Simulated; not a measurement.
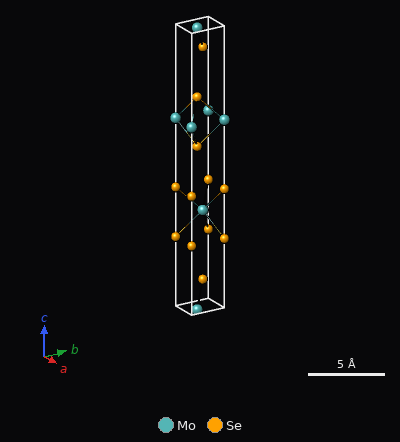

**Figure 1.** The input geometry of run A (ball-and-stick view of the cell 3 times as large as that of the calculation, set on its symmetry axes, seen slightly off an axis). An atom can appear more than once, as a periodic image. Near neighbours in the periodic cell (some may lie outside the picture): Mo has 6 Se at 2.53 Å; Se has 3 Mo at 2.53 Å.

**What a change does: geometry relaxation on MoSe2**

System: MoSe2 (3 atoms in the cell).
Method of run A: DFT PBE+D3(BJ), scalar-relativistic, plane waves, PAW, no spin polarisation.

The structure derives from an entry of the Crystallography Open Database. Text and figures count atoms from 1; the logs count them from 0 in places.

Input, run A:
```yaml
crystal:
  lattice:
    - [1.6412337921, 0.9475667716, 6.3261050802]
    - [-1.6412337921, 0.9475667716, 6.3261050802]
    - [0.0, -1.8951335433, 6.3261050801]
  atoms:
    - { symbol: Mo, position: [0.6668412055, 0.6668412055, 0.6668412055] }
    - { symbol: Se, position: [0.2453900213, 0.2453900213, 0.2453900213] }
    - { symbol: Se, position: [0.4215354399, 0.4215354399, 0.4215354399] }
basis:
  ecutwfc: 420
kpoints:
  mp_grid: { grid: [12, 12, 12] }
hamiltonian:
  xc: pbe
  dispersion: d3bj
scf:
  occupations: { method: gaussian, width: 0.02 }
output:
  forces: true
  stress: true
  eigenvalues: true
relax:
  adjacent_minimum: "off"
  f_tol: 0.005
  max_steps: 80
  cell: { stress_tol: 0.05 }
```

Command:
```bash
dft run input.yaml --threads 2 --pin off --max-ram 5120MiB --backend cpu --events-out ev --progress --plain --runs-dir out
```

Hardware: 2 threads of Intel Xeon @ 2.90GHz (Ice Lake), 32 GiB of memory available, shared host.

Output, shortened to warnings, some set-up lines, iterations and results (run A):
```
Basis set: ecut = 420 eV, 1179 PW (Γ), FFT grids on a1−a3, a2−a3, a3, exchange–correlation on 48×48×90 points (8 copies of the dense FFT grid, shifted against one another)
Symmetry: 6 space group operations
k-points: 189 of 1728 (time reversal used)
Initial density: superposition of atomic densities (neutral atoms: chi_scale 0, normalization atom), corrected by the library's trained network
[...]
SCF iter   1: F=—  HF=-15897.578981 eV  |F-HF|=—  |Δ(HF+E_count)|=         —  Δρ=5.10e-3  dr2=9.41e-3  ethr=1.77e-3  ⟨swp⟩=6.1  Hψ=21097  notcnv=0
SCF iter   2: F=—  HF=-15897.583185 eV  |F-HF|=—  |Δ(HF+E_count)|=   4.20e-3  Δρ=2.94e-3  dr2=1.92e-3  ethr=2.05e-5  ⟨swp⟩=2.0  Hψ=9087  notcnv=0  defer=189
SCF iter   3: F=—  HF=-15897.584440 eV  |F-HF|=—  |Δ(HF+E_count)|=   1.25e-3  Δρ=1.60e-3  dr2=5.97e-4  ethr=4.17e-6  ⟨swp⟩=2.3  Hψ=7179  notcnv=0  defer=189
SCF iter   4: F=—  HF=-15897.585065 eV  |F-HF|=—  |Δ(HF+E_count)|=   6.25e-4  Δρ=1.12e-4  dr2=4.83e-6  ethr=1.30e-6  ⟨swp⟩=2.0  Hψ=6971  notcnv=0  defer=189
SCF iter   5: F=—  HF=-15897.585065 eV  |F-HF|=—  |Δ(HF+E_count)|=   1.18e-7  Δρ=4.85e-5  dr2=1.28e-6  ethr=1.05e-8  ⟨swp⟩=2.0  Hψ=9265  notcnv=0  defer=189
[... 25 lines ...]
SCF iter   3: F=—  HF=-15897.585083 eV  |F-HF|=—  |Δ(HF+E_count)|=  3.46e-11  Δρ=5.02e-7  dr2=9.98e-11  ethr=1.00e-12  ⟨swp⟩=1.0  Hψ=5292  notcnv=0
SCF iter   4: F=—  HF=-15897.585083 eV  |F-HF|=—  |Δ(HF+E_count)|=  1.82e-12  Δρ=2.19e-7  dr2=3.17e-11  ethr=1.00e-12  ⟨swp⟩=1.0  Hψ=5292  notcnv=0
SCF iter   5: F=-15897.585083 eV  HF=-15897.585083 eV  |F-HF|=1.82e-12  |Δ(HF+E_count)|=  1.82e-12  Δρ=3.81e-8  dr2=1.38e-12  ethr=1.00e-12  ⟨swp⟩=5.9  Hψ=23680  notcnv=0
SCF 4 converged in 5 iterations: F = -15897.585083 eV  dr2 = 1.38e-12
relax step   4: F+E_penalty+E_count = -15897.58508302 eV  Δ(F+E_penalty+E_count) = -5.750e-6 eV  max|allowed force component| = 1.734e-3 eV/Å  Δτ_max = 0.0000 Å  P = -0.002 …
basis re-selected at this cell: Δ(F+E_penalty+E_count) = -5.750e-6 eV, ΔP = -0.000 GPa vs the last step (what re-selecting the basis moved, of the pressure what is left beyond the Pulay correction that the steps carried, after the strain that the cell walked since its last selection, with what the …
SCF converged after 5 iterations
Free energy (F): -15897.585083 eV
Harris-Foulkes:  -15897.585083 eV  (|F-HF|=1.82e-12)
Internal energy: -15897.585083 eV  (E = F + TS)
E sigma→0 (E₀):  -15897.585083 eV
Fermi energy:    13.344378 eV
--- Per-component energies (eV) ---
  E_band       = -794.422662
  E_kinetic    = 680.400402
  E_local      = -5697.942441  (includes V_loc(G=0)·N_el)
  E_nonlocal   = -1047.847129
  E_hartree    = 2702.391148
  E_xc         = -393.320921
  E_vxc        = -427.328859  (∫ρ·V_xc dr)
  E_paw        = -7024.149886  (= ΣΔE_a)
  E_vpaw       = 293.514278  (= ΣTr[D̂ρ^β])
  E_aug_tail   = -0.001143  (compensation charges beyond the density's cutoff)
  E_ewald      = -5115.673686
  E_disp       = -1.441428  (pairwise vdW)
  E_smearing   = -0.000000  (= −TS)
  E_closure    = 0.000000  (closes the sum)
  Σ components = -15897.585083   (vs F -15897.585083, Δ=0.00e0)
--- Forces (eV/Å), atoms counted from 1 ---
  atom   1  Mo     0.00000000    -0.00000000     0.00173415
  atom   2  Se     0.00000000     0.00000000    -0.00105802
  atom   3  Se     0.00000000     0.00000000    -0.00067611
  max |Σ_I F_I| component: 1.96e-8 eV/Å
--- Stress (GPa, compression-positive) ---
       -0.007474       0.000000      -0.000000
        0.000000      -0.007474      -0.000000
        0.000000      -0.000000       0.007476
  P = ⅓ Tr σ = -0.0025 GPa (-0.025 kbar)
--- Relaxed structure (3 steps of the walk, 2 accepted, 1 SCFs on fresh bases) ---
  F+E_penalty+E_count = -15897.58508302 eV   max|allowed force component| = 1.734e-3 eV/Å   (the final SCF, on the basis selected at the relaxed cell)
  cell:  # Å, volume = 59.0762 Å³
    - [1.6413429103304098, 0.9476297709837265, 6.3302858509649855]
    - [-1.6413429103304098, 0.9476297709837265, 6.3302858509649855]
    - [-1.7494761243905542e-19, -1.8952595423515137, 6.330285850907492]
  atoms:
    - { symbol: Mo, position: [0.6668493549506069, 0.6668493549506069, 0.666849354950607] }
[...]
```

The input of run B differs as follows (lines with − go, lines with + come):
```diff
-  ecutwfc: 420
+  ecutwfc: "22.0 Ry"
+  hubbard: { sites: [{ species: Mo, l: d, u_eff: 6.0 }], double_counting: amf }
```

Predict how the results change.

The total energies belong to different models, so their difference says nothing on which is more stable or more accurate. The volume per atom goes from 19.69 to 19.76 Å³. The SCF takes 61 iterations over all geometry steps against 27. On the same kind of shared host run B took about 2.1 times as long. The two runs start from different initial densities, which also moves the count.

Output, shortened to warnings, some set-up lines, iterations and results (run B):
```
Warning: basis.ecutwfc = 299.325248705868 eV is below the records' recommended 420 eV, and the density's cutoff is lower with it unless basis.ecutrho_ratio is high enough to keep the records' density cutoff: compare with a run at a higher cutoff
Basis set: ecut = 299.325248705868 eV, 707 PW (Γ), FFT grids on a1−a3, a2−a3, a3, exchange–correlation on 40×40×80 points (8 copies of the dense FFT grid, shifted against one another)
Symmetry: 6 space group operations
k-points: 189 of 1728 (time reversal used)
Initial density: superposition of atomic densities (chi_scale 0.1, normalization cell, long waves of neutral atoms under a Hubbard term (reshape's long-wave potential 0.08 eV rms, cloud 2.74 Å wide))
[...]
SCF iter   1: F=—  HF=-15898.065088 eV  |F-HF|=—  |Δ(HF+E_count)|=         —  Δρ=4.08e-2  dr2=2.33e0  ethr=3.10e-3  ⟨swp⟩=6.1  Hψ=20187  notcnv=0
SCF iter   2: F=—  HF=-15897.670873 eV  |F-HF|=—  |Δ(HF+E_count)|=   3.94e-1  Δρ=2.55e-2  dr2=6.74e-1  ethr=3.10e-3  ⟨swp⟩=2.0  Hψ=7560  notcnv=0  defer=188
SCF iter   3: F=—  HF=-15897.535534 eV  |F-HF|=—  |Δ(HF+E_count)|=   1.35e-1  Δρ=1.04e-2  dr2=1.76e-1  ethr=1.47e-3  ⟨swp⟩=2.0  Hψ=7977  notcnv=0  defer=189
SCF iter   4: F=—  HF=-15897.515989 eV  |F-HF|=—  |Δ(HF+E_count)|=   1.95e-2  Δρ=4.28e-3  dr2=1.27e-2  ethr=3.83e-4  ⟨swp⟩=2.0  Hψ=7144  notcnv=0  defer=189
SCF iter   5: F=—  HF=-15897.520333 eV  |F-HF|=—  |Δ(HF+E_count)|=   4.34e-3  Δρ=1.41e-3  dr2=1.22e-3  ethr=2.75e-5  ⟨swp⟩=2.2  Hψ=7587  notcnv=0  defer=189
[... 67 lines ...]
SCF iter   5: F=—  HF=-15897.523053 eV  |F-HF|=—  |Δ(HF+E_count)|=  3.78e-10  Δρ=6.58e-7  dr2=1.63e-10  ethr=1.26e-11  ⟨swp⟩=1.9  Hψ=5828  notcnv=0
SCF iter   6: F=—  HF=-15897.523053 eV  |F-HF|=—  |Δ(HF+E_count)|=  3.07e-10  Δρ=2.18e-7  dr2=3.30e-11  ethr=1.00e-12  ⟨swp⟩=2.0  Hψ=9631  notcnv=0
SCF iter   7: F=-15897.523053 eV  HF=-15897.523053 eV  |F-HF|=3.64e-12  |Δ(HF+E_count)|=  1.27e-11  Δρ=5.16e-8  dr2=1.00e-12  ethr=1.00e-12  ⟨swp⟩=5.9  Hψ=21346  notcnv=0
SCF 8 converged in 7 iterations: F = -15897.523053 eV  dr2 = 1.00e-12
relax step   8: F+E_penalty+E_count = -15897.52305257 eV  Δ(F+E_penalty+E_count) = -1.183e-3 eV  max|allowed force component| = 2.249e-4 eV/Å  Δτ_max = 0.0000 Å  P = +0.029 …
basis re-selected at this cell: Δ(F+E_penalty+E_count) = -1.183e-3 eV, ΔP = +0.014 GPa vs the last step (what re-selecting the basis moved, of the pressure what is left beyond the Pulay correction that the steps carried, after the strain that the cell walked since its last selection, with what the …
SCF converged after 7 iterations
Free energy (F): -15897.523053 eV
Harris-Foulkes:  -15897.523053 eV  (|F-HF|=3.64e-12)
Internal energy: -15897.523053 eV  (E = F + TS)
E sigma→0 (E₀):  -15897.523053 eV
Fermi energy:    12.942525 eV
--- Per-component energies (eV) ---
  E_band       = -799.600907
  E_kinetic    = 680.351036
  E_local      = -5693.437371  (includes V_loc(G=0)·N_el)
  E_nonlocal   = -1045.026010
  E_hartree    = 2699.495848
  E_xc         = -393.323692
  E_vxc        = -427.304790  (∫ρ·V_xc dr)
  E_hubbard    = -0.127640  (on-site DFT+U / exact-exchange correction)
  E_vhub       = -0.255279  (the Hubbard potential's part of the band-sum identity)
  E_paw        = -7026.992932  (= ΣΔE_a)
  E_vpaw       = 287.077922  (= ΣTr[D̂ρ^β])
  E_aug_tail   = 0.001919  (compensation charges beyond the density's cutoff)
  E_ewald      = -5117.027738
  E_disp       = -1.436474  (pairwise vdW)
  E_smearing   = -0.000000  (= −TS)
  E_closure    = -0.000000  (closes the sum)
  Σ components = -15897.523053   (vs F -15897.523053, Δ=0.00e0)
DFT+U double counting: amf (around mean field; hamiltonian.hubbard.double_counting)
--- Forces (eV/Å), atoms counted from 1 ---
  atom   1  Mo     0.00000000     0.00000000    -0.00014558
  atom   2  Se    -0.00000000     0.00000000    -0.00007937
  atom   3  Se     0.00000000    -0.00000000     0.00022483
  max |Σ_I F_I| component: 1.14e-7 eV/Å
--- Stress (GPa, compression-positive) ---
        0.035024       0.000000       0.000000
        0.000000       0.035024       0.000000
        0.000000       0.000000       0.015945
  P = ⅓ Tr σ = 0.0287 GPa (0.287 kbar)
Occupation matrices written to [file]
--- Relaxed structure (6 steps of the walk, 5 accepted, 2 SCFs on fresh bases) ---
  F+E_penalty+E_count = -15897.52305257 eV   max|allowed force component| = 2.249e-4 eV/Å   (the final SCF, on the basis selected at the relaxed cell)
  cell:  # Å, volume = 59.2812 Å³
    - [1.6478451369860492, 0.9513838332942595, 6.302215918663329]
[...]
```

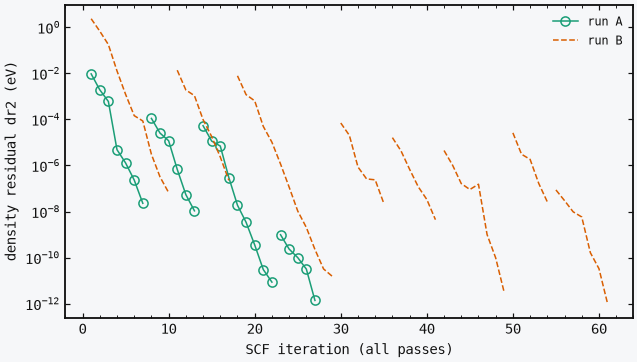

**Figure 2.** Convergence of the two runs: density residual dr2 against the SCF iteration. A break in a curve parts two SCF passes. Run A takes 27 iterations in all, and run B takes 61.

The two runs side by side:

| quantity | run A | run B |
| --- | --- | --- |
| outcome | converged | converged |
| free energy per atom (eV) | −5299.1950 | −5299.1744 |
| gap on the mesh (eV) | 0.80 | 0.82 |
| pressure (GPa) | 0.00 | 0.03 |
| volume per atom (Å³) | 19.69 | 19.76 |
| largest force (eV/Å) | 0.002 | 0.000 |
| SCF iterations | 27 | 61 |
| irreducible k-points | 189 | 189 |
| wall time (shared host) | 47 s | 98 s |

For run B: These settings are looser than, or depart from, a standard set-up, so the numbers are not reference values for this system. Warnings: the cutoff is below the recommended one. The mesh needn't hold the band edges, so the true gap of this method can differ.
